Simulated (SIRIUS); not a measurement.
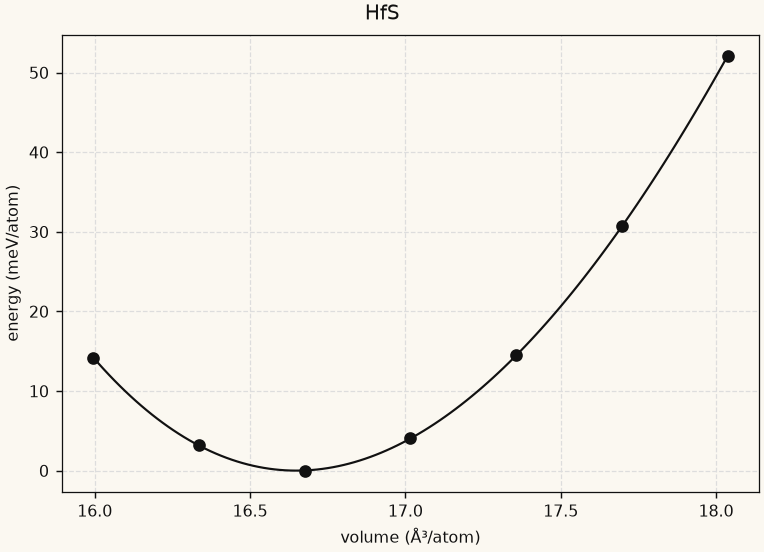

The picture above shows the energy against volume for HfS, space group P-6m2 (No. 187).

Cell as given: a = 3.385 Å, b = 3.385 Å, c = 3.429 Å, α = 90.00°, β = 90.00°, γ = 120.00°; 2 atoms.

Method: all-electron LAPW DFT, no spin polarisation; energies at scaled volumes of the given cell, shape and fractions fixed, counted from the fit's minimum, third-order Birch-Murnaghan fit (SIRIUS 7.12.0). Level: PBEsol.

```
         setting                                                              value
          k mesh                                                              9×9×8
     occupations                                                        Fermi–Dirac
  smearing width                                                            0.05 eV
      potentials                                               all electron FP LAPW
program settings  basis apw+lo standard, gk cutoff 3.64 1/bohr, pw cutoff 20 1/bohr
```

> Give the fitted equation-of-state parameters.

A third-order Birch–Murnaghan fit gives V0 = 16.65 Å³/atom, B0 = 166 GPa and B′ = 4.2.

Limits of the calculation: the atomic fractions, and in a volume scan the shape, are frozen while scaling, which makes layered, chain and framework solids too stiff.

The PBEsol equation of state behind this (2 atoms in its input) took 8.5 min on one thread of AMD EPYC 7R43 (Zen 3). The host was shared with other jobs, which can slow a run.
